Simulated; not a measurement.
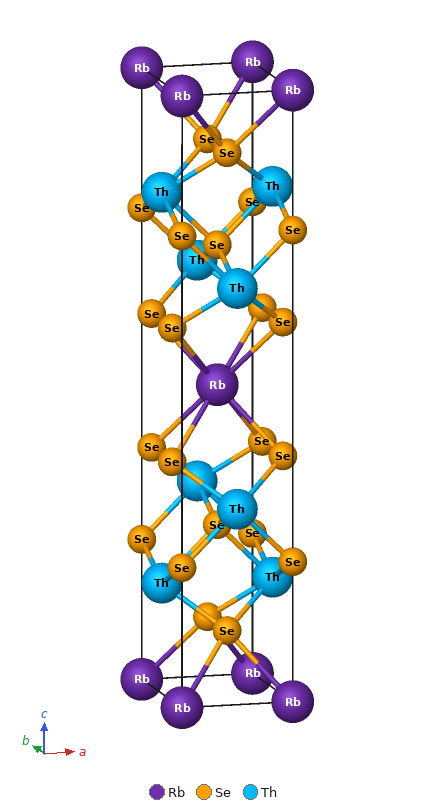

Ball-and-stick representation of a periodic structure, projected slightly off an axis. The outline marks the conventional unit cell.

Lattice: a = 4.26 Å, b = 5.61 Å, c = 23.12 Å, α = 90.00°, β = 90.00°, γ = 90.00°.

The composition is RbTh2Se6.

Q: Lattice type?

A: Body-centred orthorhombic.

Q: Space group?

A: Immm (No. 71), with Rb on 2a, Se on 8l, Se on 4i and Th on 4j.

The initial geometry was a structure listed in the Materials Project. The geometry comes from a coarse first relaxation with the program, DFT PBE, scalar-relativistic, plane waves, PAW.

The PBE fixed-volume relaxation behind this (9 atoms in its input) took 34 s of wall time on 8 threads of Arm Neoverse V2, with a peak memory of 1.6 GiB. The host was shared with other jobs. The program was a development build.
